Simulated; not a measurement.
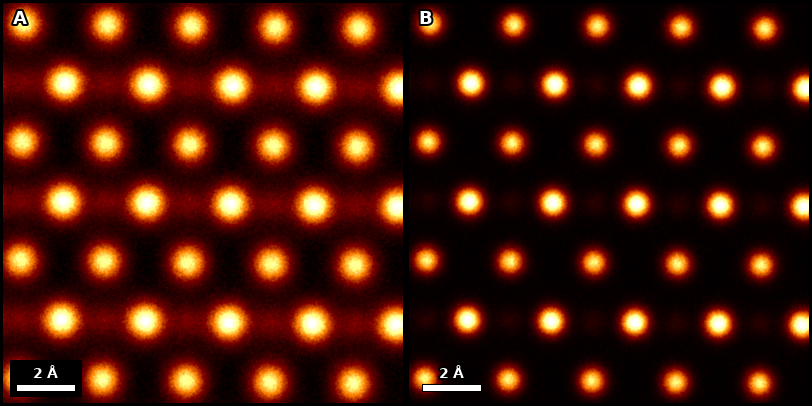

Two simulated images of the same area of Ti3AlC (Pm-3m, No. 221) along [110], with a probe of 0.71 Å. One is incoherent Z contrast (Z^1.6 per atom), the other the projected potential of neutral atoms blurred by the probe (iDPC-like, thin sample). Brightness is counted from the darkest point of the image. Shot noise was added. Structure used: the geometry relaxed with the program, DFT PBEsol, scalar-relativistic, plane waves, PAW.

Question: Which panel is which, and how can one tell?

Answer: B is the Z-contrast image and A the potential image. The columns of 1 C per repeat reach about 6 % of the brightest peak (2 Ti) in B but about 21 % in A, mainly since the potential grows much more slowly with atomic number. The C columns show clearly in A alone.
